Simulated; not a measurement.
# WN2: a line through a two-coordinate scan, part 2 of 2

Aim: follow the energy of WN₂ (P-6m2, No. 187; 3 atoms in the cell) along one coordinate, lattice constant a (and b), with the other held at lattice constant c = 3.661 Å.

DFT LDA, scalar-relativistic, plane waves, PAW. The steps go on from the part before.

## 6. Grid point (2.878 Å, 3.661 Å)

Contents of input.yaml:

```yaml
crystal:
  lattice:
    - [2.8778290743, 0.0, 0.0]
    - [-1.4389145371, 2.4922730861, 0.0]
    - [0.0, 0.0, 3.6611]
  atoms:
    - { symbol: W, position: [0.6666666667, 0.3333333333, 0.5] }
    - { symbol: "N", position: [0.0, 0.0, 0.8195164678] }
    - { symbol: "N", position: [0.0, 0.0, 0.1804835322] }
basis:
  ecutwfc: 520.0
kpoints:
  mp_grid: { grid: [12, 12, 8] }
hamiltonian:
  xc: lda
  pseudopotentials: { kind: paw }
scf:
  occupations: { method: gaussian, width: 0.05 }
output:
  forces: true
  stress: true
  eigenvalues: true
  write_density: true
  write_potential: true
  elf: true
  volumetric_format: npy
```

On the command line:

```console
dft run input.yaml --threads 1 --pin off --max-ram 2048MiB --backend cpu --events-out ev --progress --plain --runs-dir out
```

The program printed:

```text
Warning: RAYON_NUM_THREADS=1 ignored (pool sized by the plan → 1); use --threads N
Engine: dft, aarch64-unknown-linux-gnu
Pseudopotentials: kind: paw
Pseudopotential: W, paw, valence charge 14, recommended cutoff 420 eV (normal), W.paw
Pseudopotential: N, paw, valence charge 5, recommended cutoff 420 eV (normal), N.paw
Functional definition: SPW92
  exchange = slater_x
  correlation = pw_c
Crystal: 3 atoms, lattice volume = 26.259 Å³
Basis set: ecut = 520 eV, 745 PW (Γ)
Bands: 16, of which v1, the nominal top of the filled ones, is band 12 counted from 1 (11 counted from 0)
Symmetry: 12 space group operations
Space group: P-6m2 (ITA 187), of the structure as read, at distance tolerance 3.0e-5 Å
k-points: 95 of 1152 (time reversal used)
Non-local potential: W, projectors of the file, l = 0: 3, l = 1: 2, l = 2: 2, l = 3: 1
Non-local potential: N, projectors of the file, l = 0: 2, l = 1: 2, l = 2: 1
PAW form: soft (Blöchl's): semilocal exchange-correlation on the pseudo side does not see the compensation charge
PAW frozen core: W, regenerated for the run's functional, and the local potential with it (the file was generated under x = pbe(κ = 0.804, μ = 0.2195149727645171), c = pbe(β = 0.06672455060314922))
PAW frozen core: N, regenerated for the run's functional, and the local potential with it (the file was generated under x = pbe(κ = 0.804, μ = 0.2195149727645171), c = pbe(β = 0.06672455060314922))
PAW one-centre angular grid: W, 590 points (default); XC on 64 Gauss nodes
PAW one-centre angular grid: N, 110 points (default); XC on 64 Gauss nodes
Initial density: superposition of atomic densities (neutral atoms: chi_scale 0, normalization atom), corrected by the library's trained network
Initial wavefunctions: pseudopotential atomic-orbital guess
Functional: x = slater, c = lda
SCF iter   1: F=—  HF=-10878.926498 eV  |F-HF|=—  |Δ(HF+E_count)|=         —  Δρ=2.05e-2  dr2=8.13e-2  ethr=1.77e-3  ⟨swp⟩=6.0  Hψ=8227  notcnv=0
preconditioner: auto → none  [insulator: Δε(μ)=0.701 eV  Ē_g=12.802 eV  σ=0.050 eV  W_gap=1.00  n_scr=8 (ndim 8)  ℏωp=29.0 eV  f_vac=0.000  D(μ)=0.00/eV (n_scr^D=0)  ε∞_Penn≈6.1]
SCF iter   2: F=—  HF=-10878.910581 eV  |F-HF|=—  |Δ(HF+E_count)|=   1.59e-2  Δρ=8.30e-3  dr2=1.30e-2  ethr=3.39e-4  ⟨swp⟩=2.0  Hψ=2630  notcnv=0
SCF iter   3: F=—  HF=-10878.907773 eV  |F-HF|=—  |Δ(HF+E_count)|=   2.81e-3  Δρ=9.64e-4  dr2=1.53e-4  ethr=5.40e-5  ⟨swp⟩=2.5  Hψ=1947  notcnv=0
SCF iter   4: F=—  HF=-10878.907738 eV  |F-HF|=—  |Δ(HF+E_count)|=   3.55e-5  Δρ=2.26e-4  dr2=9.24e-6  ethr=6.36e-7  ⟨swp⟩=2.0  Hψ=2227  notcnv=0
SCF iter   5: F=—  HF=-10878.907733 eV  |F-HF|=—  |Δ(HF+E_count)|=   5.12e-6  Δρ=5.44e-5  dr2=1.99e-7  ethr=3.85e-8  ⟨swp⟩=2.0  Hψ=2204  notcnv=0
SCF iter   6: F=-10878.907733 eV  HF=-10878.907733 eV  |F-HF|=9.31e-10  |Δ(HF+E_count)|=   1.17e-8  Δρ=5.62e-6  dr2=2.88e-9  ethr=4.17e-10  ⟨swp⟩=10.7  Hψ=11440  notcnv=0
SCF 1 converged in 6 iterations: F = -10878.907733 eV  dr2 = 2.88e-9
SCF converged after 6 iterations
Free energy (F): -10878.907733 eV
Harris-Foulkes:  -10878.907733 eV  (|F-HF|=9.31e-10)
Internal energy: -10878.907733 eV  (E = F + TS)
E sigma→0 (E₀):  -10878.907733 eV
Fermi energy:    19.953961 eV
--- Per-component energies (eV) ---
  E_band       = -51.831352
  E_kinetic    = 727.467929
  E_local      = -993.801810  (includes V_loc(G=0)·N_el)
  E_nonlocal   = 100.641118
  E_hartree    = 340.543876
  E_xc         = -387.234129
  E_vxc        = -395.065974  (∫ρ·V_xc dr)
  E_paw        = -8547.407250  (= ΣΔE_a)
  E_vpaw       = -172.159392  (= ΣTr[D̂ρ^β])
  E_aug_tail   = -0.000020  (compensation charges beyond the density's cutoff)
  E_ewald      = -2119.560686
  E_core_change = 0.443241  (= ΣΔE_core)
  E_smearing   = -0.000000  (= −TS)
  E_closure    = 0.000000  (closes the sum)
  Σ components = -10878.907733   (vs F -10878.907733, Δ=0.00e0)
--- Forces (eV/Å), atoms counted from 1 ---
  atom   1  W      0.00000000    -0.00000000     0.00000000
  atom   2  N      0.00000000    -0.00000000    -1.30751696
  atom   3  N      0.00000000    -0.00000000     1.30751696
  max |Σ_I F_I| component: 1.55e-15 eV/Å
--- Stress (GPa, compression-positive) ---
       13.130182      -0.000000      -0.000000
       -0.000000      13.130182       0.000000
       -0.000000       0.000000      69.082730
  P = ⅓ Tr σ = 31.7810 GPa (317.810 kbar)
--- Band table (eV; the first three rows and the last of 95) ---
  k-point 0: bands = ["-55.0363", "-19.3500", "-19.0962", "-19.0962", "-2.5917", "7.2158", "8.1581", "12.2974", "12.2974", "17.1772", "17.1772", "18.0212", "20.9019", "20.9019", "22.8795", "24.1982"]
  k-point 1: bands = ["-55.0361", "-19.3629", "-19.0956", "-19.0956", "-2.4578", "6.0065", "9.4740", "12.3945", "12.3945", "16.7412", "16.7412", "18.0079", "21.2883", "21.2883", "22.9345", "24.1509"]
  k-point 2: bands = ["-55.0357", "-19.3940", "-19.0942", "-19.0942", "-2.0990", "4.6188", "11.1860", "12.6762", "12.6762", "15.8639", "15.8639", "17.8269", "21.8166", "21.8166", "23.1812", "24.2825"]
  k-point 94: bands = ["-54.9522", "-19.8757", "-19.7201", "-19.1778", "-1.1849", "5.7603", "9.4698", "11.6231", "12.4883", "15.7722", "15.7780", "19.5490", "21.3416", "22.3597", "24.4170", "25.5946"]
```

It took 12 s on 1 thread of Arm Neoverse N1, shared host; peak memory 0.34 GiB.

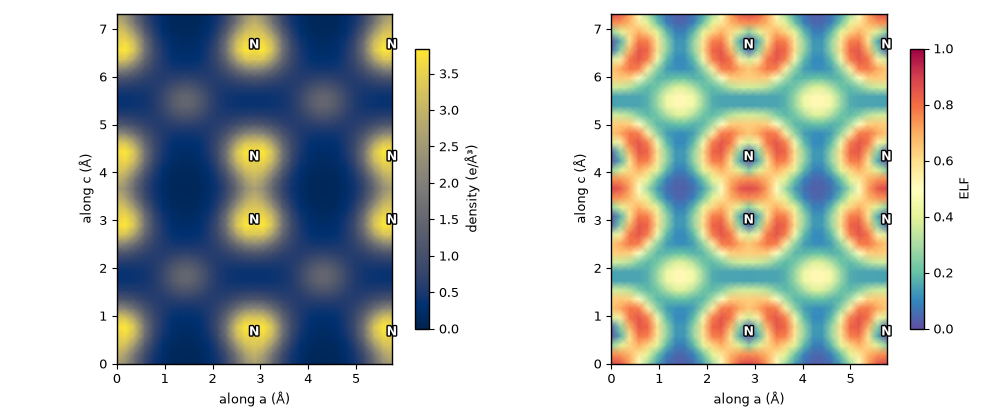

Density (left) and ELF (right) in a lattice plane of the grid's cell (edges 2.88 and 3.66 Å, at 1.000 of the third edge), which holds N. Only atoms in the plane are labelled. Both are smooth fields of the valence electrons: close to the nuclei they are not physical.

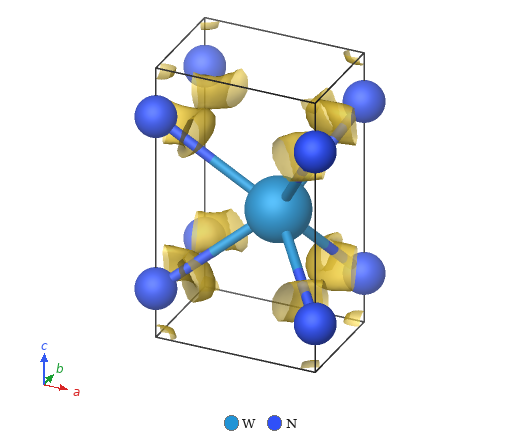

Surface of ELF = 0.80, drawn in one cell.

The highest ELF values outside the cores: 0.88 on the N–N line, 0.7 Å from N; 0.86 on the N–W line, 0.7 Å from N; 0.59 between the atoms, 1.7 Å from W.

That is 101 meV/atom from the zero.

## 7. The run at (2.945 Å, 3.661 Å)

Changes to input.yaml since step 6:

```diff
@@ -2,4 +2,4 @@
   lattice:
-    - [2.8778290743, 0.0, 0.0]
-    - [-1.4389145371, 2.4922730861, 0.0]
+    - [2.945, 0.0, 0.0]
+    - [-1.4725, 2.5504448142, 0.0]
     - [0.0, 0.0, 3.6611]
@@ -22,5 +22 @@
   eigenvalues: true
-  write_density: true
-  write_potential: true
-  elf: true
-  volumetric_format: npy
```

On the command line:

```console
dft run input.yaml --threads 1 --pin off --max-ram 2048MiB --backend cpu --events-out ev --progress --plain --runs-dir out
```

The program printed, shortened:

```text
[...]
SCF converged after 6 iterations
Free energy (F): -10878.921067 eV
[...]
E sigma→0 (E₀):  -10878.921067 eV
Fermi energy:    18.769493 eV
[...]
--- Forces (eV/Å), atoms counted from 1 ---
  atom   1  W      0.00000000    -0.00000000     0.00000000
  atom   2  N      0.00000000    -0.00000000    -1.93511841
  atom   3  N      0.00000000    -0.00000000     1.93511841
[...]
--- Stress (GPa, compression-positive) ---
       -8.734692       0.000000       0.000000
        0.000000      -8.734692       0.000000
        0.000000       0.000000      54.771827
  P = ⅓ Tr σ = 12.4341 GPa (124.341 kbar)
--- Band table (eV; the first three rows and the last of 95) ---
  k-point 0: bands = ["-56.1374", "-20.3678", "-20.2335", "-20.2335", "-3.3639", "6.5226", "7.3191", "11.3505", "11.3505", "16.2405", "16.2405", "17.0028", "19.8191", "19.8191", "21.5901", "22.9698"]
[...]
```

Run time: 9.3 s. Hardware: 1 thread of Arm Neoverse N1, shared host; peak memory 0.33 GiB.

Energy on the map's scale: 96 meV/atom.

## 8. Point (3.012 Å, 3.661 Å)

Changes to input.yaml since step 7:

```diff
@@ -2,4 +2,4 @@
   lattice:
-    - [2.945, 0.0, 0.0]
-    - [-1.4725, 2.5504448142, 0.0]
+    - [3.0121, 0.0, 0.0]
+    - [-1.50605, 2.6085551188, 0.0]
     - [0.0, 0.0, 3.6611]
```

On the command line:

```console
dft run input.yaml --threads 1 --pin off --max-ram 2048MiB --backend cpu --events-out ev --progress --plain --runs-dir out
```

The program printed, shortened:

```text
[...]
SCF converged after 6 iterations
Free energy (F): -10878.781196 eV
[...]
E sigma→0 (E₀):  -10878.781196 eV
Fermi energy:    17.659457 eV
[...]
--- Forces (eV/Å), atoms counted from 1 ---
  atom   1  W      0.00000000    -0.00000000     0.00000000
  atom   2  N     -0.00000000    -0.00000000    -2.41813610
  atom   3  N     -0.00000000    -0.00000000     2.41813610
[...]
--- Stress (GPa, compression-positive) ---
      -25.850213      -0.000000      -0.000000
       -0.000000     -25.850213       0.000000
       -0.000000       0.000000      43.051804
  P = ⅓ Tr σ = -2.8829 GPa (-28.829 kbar)
--- Band table (eV; the first three rows and the last of 95) ---
  k-point 0: bands = ["-57.1789", "-21.3391", "-21.2983", "-21.2983", "-4.0939", "5.8821", "6.5483", "10.4685", "10.4685", "15.3732", "15.3732", "16.0255", "18.7967", "18.7967", "20.3903", "21.8184"]
[...]
```

It took 9.7 s on 1 thread of Arm Neoverse N1, shared host; peak memory 0.34 GiB.

Energy on the map's scale: 143 meV/atom.

## 9. Grid point (3.079 Å, 3.661 Å)

Changes to input.yaml since step 8:

```diff
@@ -2,4 +2,4 @@
   lattice:
-    - [3.0121, 0.0, 0.0]
-    - [-1.50605, 2.6085551188, 0.0]
+    - [3.0793, 0.0, 0.0]
+    - [-1.53965, 2.6667520259, 0.0]
     - [0.0, 0.0, 3.6611]
@@ -22 +22,5 @@
   eigenvalues: true
+  write_density: true
+  write_potential: true
+  elf: true
+  volumetric_format: npy
```

On the command line:

```console
dft run input.yaml --threads 1 --pin off --max-ram 2048MiB --backend cpu --events-out ev --progress --plain --runs-dir out
```

The program printed, shortened:

```text
[...]
SCF converged after 6 iterations
Free energy (F): -10878.515631 eV
[...]
E sigma→0 (E₀):  -10878.515631 eV
Entropy (-TS):   -0.000000 eV (-0.000 meV/atom)
Fermi energy:    16.619013 eV
[...]
--- Forces (eV/Å), atoms counted from 1 ---
  atom   1  W      0.00000000    -0.00000000     0.00000000
  atom   2  N      0.00000000    -0.00000000    -2.77438610
  atom   3  N      0.00000000    -0.00000000     2.77438610
[...]
--- Stress (GPa, compression-positive) ---
      -39.073668       0.000000       0.000000
        0.000000     -39.073668       0.000000
        0.000000       0.000000      33.378434
  P = ⅓ Tr σ = -14.9230 GPa (-149.230 kbar)
--- Band table (eV; the first three rows and the last of 95) ---
  k-point 0: bands = ["-58.1655", "-22.2989", "-22.2989", "-22.2666", "-4.7874", "5.2872", "5.8353", "9.6437", "9.6437", "14.5663", "14.5663", "15.0882", "17.8275", "17.8275", "19.2669", "20.7353"]
[...]
```

Run time: 14 s. Hardware: 1 thread of Arm Neoverse N1, shared host; peak memory 0.34 GiB.

That is 231 meV/atom from the zero.

## 10. The line in numbers

This closing draws on all 2 parts.

```
lattice constant a (and b) (Å)  step  energy (meV/atom)  slope (meV/atom per Å)  pressure (GPa)  band gap on the k-mesh (eV)  largest force on an atom (eV/Å)
                         2.676     3                538                   −4163             123                         1.45                             1.65
                         2.744     4                308                   −2721              86                         1.39                             0.46
                         2.811     5                167                   −1509              56                         1.07                             0.52
                         2.878     6                101                    −499              32                         0.81                             1.31
                         2.945     7                 96                     339              12                         0.60                             1.94
                         3.012     8                143                    1027              −3                         0.42                             2.42
                         3.079     9                231                    1587             −15                         0.28                             2.77
```

Energies count from the relaxed crystal. Slopes come from the forces (and the stress, where the cell changes), not from differences of energies.

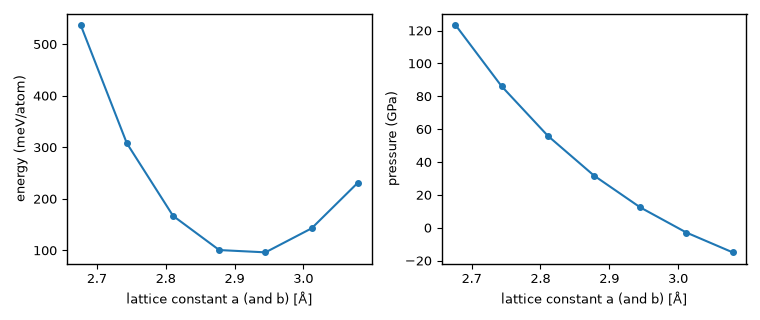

Energy and pressure along the line.

Along the line the energy is lowest at 2.945 Å, 96 meV/atom from the zero. Energies and slopes round the minimum, fitted together, put the minimum at 2.9161 Å, with a curvature of about 12000 meV/atom per Å². The highest point computed, at 2.676 Å, lies 441 meV/atom above the lowest. This is one cut through a surface in two coordinates; the map's lowest point lies off it. These runs have no spin-orbit coupling; with W it would split and shift bands.

These are semilocal Kohn-Sham gaps, which aren't the measured quantity. Such gaps usually fall short of the measured ones.
